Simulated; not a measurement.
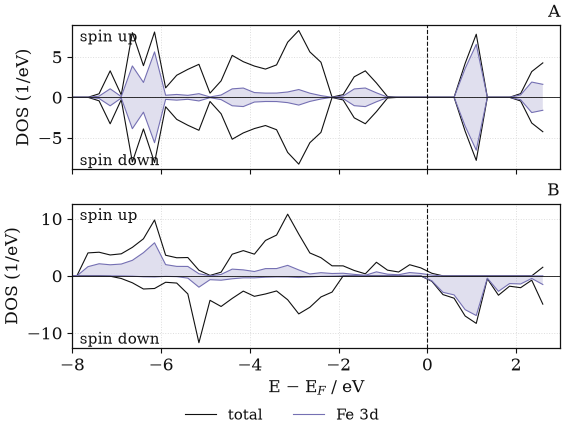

Spin-resolved densities of states of LaFeO₃, space group R-3c (No. 167), 10 atoms in the cell, a database entry, rescaled, in two magnetic states on the same cell (spin down negative; each from its own Fermi level). DFT with r2SCAN, PAW plane waves, spin-polarised, 4×4×4 k mesh, 500 eV cutoff, cold smearing of 0.02 eV.

**Which panel is which state: antiferromagnetic and ferromagnetic?**

A is antiferromagnetic (net moment 0.0 μB, local moments 8.6 μB in all, gap 1.77 eV); B is ferromagnetic (net moment 9.7 μB, local moments 9.7 μB in all, metal). Unequal spin channels mark a net moment; equal ones mean that moments cancel or are absent.

**Which of these states is lowest in energy?**

The antiferromagnetic one; the ferromagnetic state lies 63 meV an atom higher. Other orders weren't compared here.

Cost: of two timed runs behind this (inputs of 10 atoms), the shorter needed 44 s of wall time and the longer 56 s, on 2 threads (processor not recorded). The program was a development build.
